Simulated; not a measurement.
```
Al Zn Te
1.0
     0.00000   -5.91600    0.00000
     5.91600    0.00000    0.00000
     0.00000    0.00000   12.05000
Al Zn Te
4 2 8
Direct
  0.50000 0.50000 0.00000
  0.00000 0.00000 0.50000
  0.50000 0.00000 0.25000
  0.00000 0.50000 0.75000
  0.00000 0.00000 0.00000
  0.50000 0.50000 0.50000
  0.75000 0.25000 0.12500
  0.25000 0.75000 0.62500
  0.75000 0.75000 0.37500
  0.25000 0.25000 0.87500
  0.25000 0.75000 0.12500
  0.75000 0.25000 0.62500
  0.25000 0.25000 0.37500
  0.75000 0.75000 0.87500
```

Space group I-4; not relaxed (largest force 0.8 eV/Å); the calculation finds a residual pressure of about 4 GPa at this fixed cell.

The calculation used DFT r2SCAN, scalar-relativistic, plane waves, PAW.

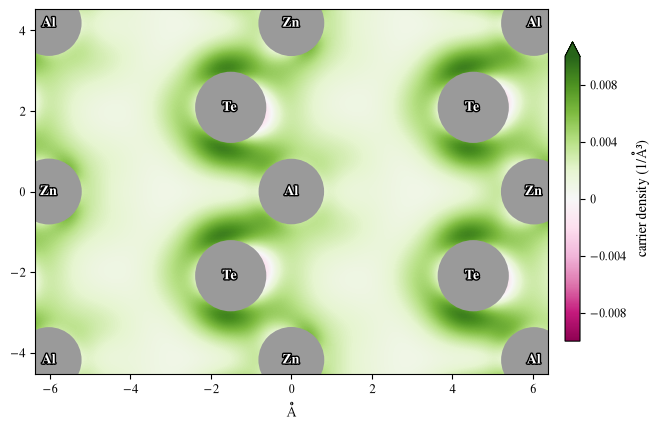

Al2ZnTe4. Where the hole sits when 0.1 electron is taken from the 7-atom cell of the calculation (uniform compensating background, atoms fixed); the change of density for each carrier, counted positive where the carrier is: a map on the (11̄0) plane of the conventional cell, with grey discs over the atomic cores. Cores are masked to 0.8 Å (Al), 0.8 Å (Zn) and 0.9 Å (Te).

In a PAW calculation such maps are meaningful between the atoms, not at the nuclei.

Question: Where does the doped charge go?

Answer: Summed over atomic cells sized by the Bader volumes, the hole divides as Te about 90 %, Zn little and Al little; these cells fill under 10 % (Al), 10 % (Zn) and 85 % (Te) of the volume.
- Over the whole cell, outside the cores, it is densest at the edge of the masked core of Te.
- The counter-flow of charge adds up to under 0.1 e for each carrier.
- These are shares of the net change, screening included; the states that take the carrier can be more concentrated.

Run times: 2.4 min (hole) and 2.5 min (base cell), on 2 threads of Arm Neoverse N1, on a shared host.
